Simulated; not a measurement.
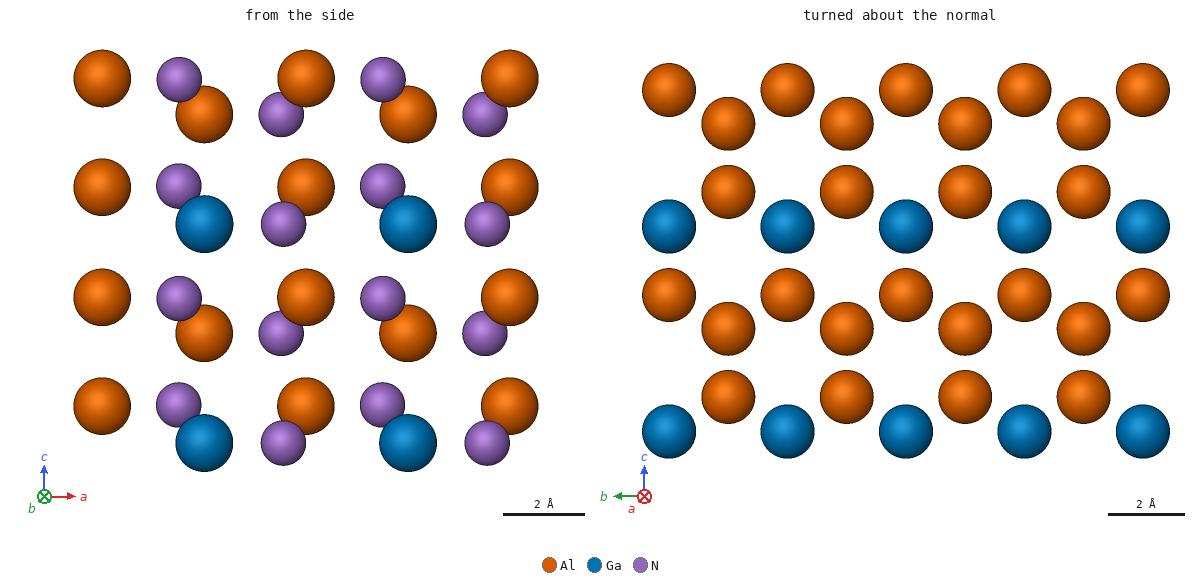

A spheres-only picture of a periodic slab, seen from the side and turned about the normal. The surface normal points up in side views; the vacuum is left out. 2×4 cells are drawn in the plane, with atoms at the edges repeated.

The cell holds 6 Al, 2 Ga, 8 N.

**Which atoms form the outer planes?**

The top face ends in Al and N, the bottom face in Ga and N. The faces differ, so the slab can carry a dipole.

**What is the slab's thickness, atom centre to atom centre?**

About 9 Å from the lowest to the highest atom.

**Count the planes and say what each contains, starting at the top.**

Eight planes: AlN / AlN / AlN / GaN / AlN / AlN / AlN / GaN.

Origin of the cell: a structure listed in the Materials Project. The crystal was then opened or pressed together across a cut. It was run through an electronic-structure code as a DFT input.

At this level of theory the run's own cell isn't at rest (forces up to 2.8 eV/Å), so its distances can differ from those at equilibrium, the more so the softer the solid.

Timing: the PBEsol single point behind this (16 atoms in its input) took 8.2 s of wall time on 2 threads of Intel Xeon 6975P-C (Granite Rapids), with a peak memory of 0.64 GiB. The host was shared, and the program was a development build.
